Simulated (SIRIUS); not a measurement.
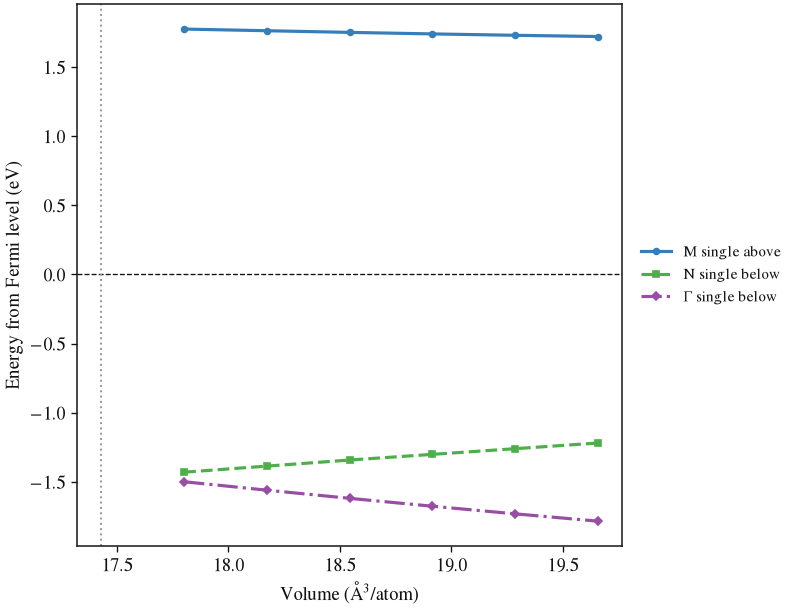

Levels at named k points against volume, from the Fermi level of each run. Each is named by its point, its degeneracy (spin aside) and its side of the Fermi level at the middle volume, where it is the nearest level on that side. One run is left out (dotted line).

System: Ga, space group C2/c, 2 atoms in the primitive cell. The cell is scaled at fixed shape and fractional positions; at the middle volume, a = 4.26 Å, b = 4.26 Å, c = 3.33 Å, α = 90.66°, β = 90.66°, γ = 142.09°. Method: PBE, all-electron FP-LAPW, no spin polarisation, no spin-orbit coupling, 10×10×8 k mesh, Fermi-Dirac smearing of 0.05 eV (SIRIUS).

| volume | M single above (eV) | N single below (eV) | Γ single below (eV) |
| --- | --- | --- | --- |
| 17.80 Å³/atom | 1.77 | −1.43 | −1.50 |
| 18.17 Å³/atom | 1.76 | −1.39 | −1.56 |
| 18.54 Å³/atom | 1.75 | −1.34 | −1.62 |
| 18.91 Å³/atom | 1.74 | −1.30 | −1.68 |
| 19.28 Å³/atom | 1.73 | −1.26 | −1.73 |
| 19.66 Å³/atom | 1.72 | −1.22 | −1.78 |

Q: Estimate the levels at 17.43 Å³/atom.

A: Fits against the logarithm of the volume give +1.79 eV for M single above, −1.47 eV for N single below and −1.44 eV for Γ single below. The run gives +1.79, −1.48 and −1.44 eV; the largest miss is under 0.01 eV.

This isn't the form of Ga at room conditions, which is orthorhombic. The k mesh is thin for a metal, so its Fermi level is uncertain. The Fermi level is that of this mesh and smearing.

Wall times with 2 atoms in the input: PBE equation of state (6 runs), 1.9 to 2.3 min each; PBE single point, 2.2 min. They ran on one thread of Arm Neoverse V2. The times give a sense of scale, and aren't a controlled comparison. The hosts were shared, so the times are rough.
